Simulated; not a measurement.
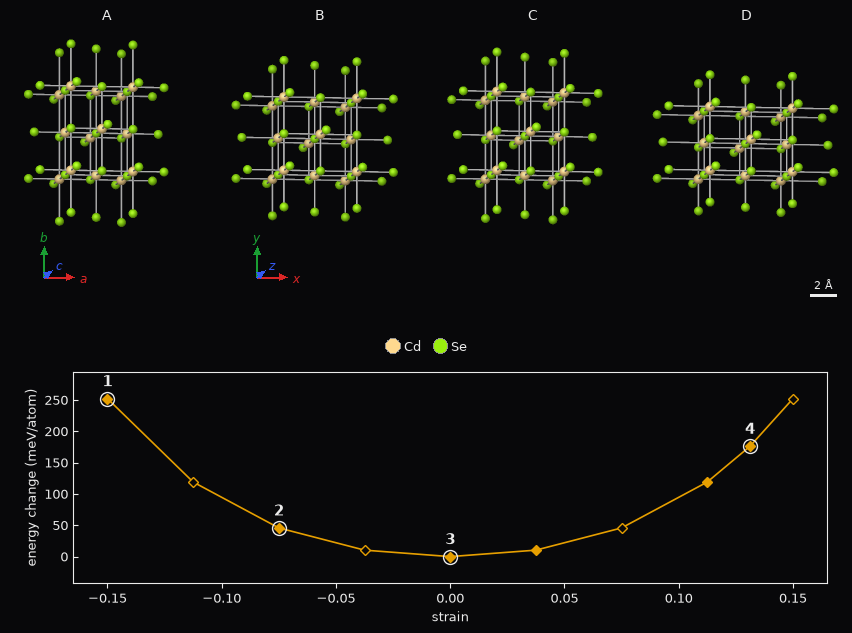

Crystalline CdSe (Fm-3m): the cell is strained along x and oppositely along y, with the atoms kept at their fractional coordinates. x, y and z are the Cartesian axes of the input. The frames are shuffled; the numbered points of the plot belong to them. Hollow markers are points alike by symmetry, not computed again. Style: ball-and-stick. Shown: the conventional cell (4 times the calculation's cell), along the c axis, with a slight tilt. Lengths and directions refer to the drawn axes.

Computed with an electronic-structure code, DFT PBEsol, scalar-relativistic, plane waves, PAW. Set-up: plane-wave cutoff 420 eV; k-point mesh 14 × 14 × 14; occupations gaussian; smearing width 0.15 eV; no spin polarisation. Energies (free energies at the smearing named) are counted from the cell as listed in its source, which wasn't relaxed.

Which frame belongs to which numbered point?

Answer. Point 1 is frame A (the strain −0.15, 252.3 meV/atom); 2 is frame C (the strain −0.075, 45.8 meV/atom); 3 is frame B (the strain 0.00, 0.0 meV/atom); 4 is frame D (the strain 0.1312, 176.2 meV/atom). The lowest computed point lies at the strain 0.00 (0.0 meV/atom). At the ends of the scan the energy is 252.3 meV/atom (−0.15) and 252.3 meV/atom (0.15). The unrelaxed reference is under a pressure of −3.9 GPa. The distortion takes the space group from Fm-3m to Fmmm. At the strain −0.15 the cell of the drawing goes a 5.748 → 4.886 Å, b 5.748 → 6.610 Å.

Timing: 6 of the runs behind this (PBEsol single point; inputs of 2 atoms) took 6.9 to 28 s of wall time each (median 22 s), on one thread (processor not recorded). Launch command: `dft run input.yaml --threads 1 --pin off --max-ram 1228MiB --backend cpu --events-out ev --progress --plain --runs-dir out`. The program was a development build.
